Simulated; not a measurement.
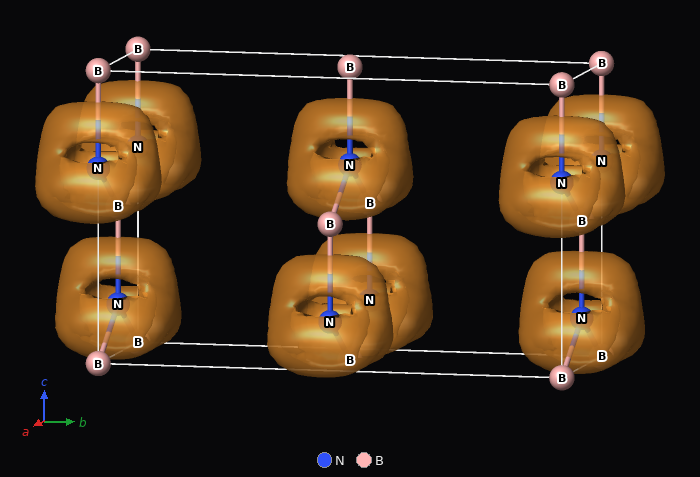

BN. Isosurface of the electron localisation function at 0.75 (orange), seen slightly off an axis. Core shells and regions of very low density are left out. Sticks mark near contacts.

Space group Fmm2; a cell that goes back to a database of computed crystals (as listed there, or changed since), not necessarily the ambient phase; computed pressure about 15 GPa in this cell.

Method: Kohn-Sham DFT of a periodic cell, HSE06, built-in PAW.

Identify the bonds, lone pairs and shells in this picture.

At this value the surface marks out four regions on N in which the atom's valence shell and bonds are merged, counted in one cell of 8 atoms. Regions shared between cells count once. Along the contacts the grid gives the following. B–N (1.41 Å): the ELF peaks at about 0.95 between the atoms (a polar covalent bond).

Time and hardware: the HSE06 single point behind this (2 atoms in its input) needed 26 s (wall time) on one NVIDIA H100 GPU, with 2 threads of AMD EPYC 7R13 (Zen 3). The host was shared, so the time is rough. The program was a development build.
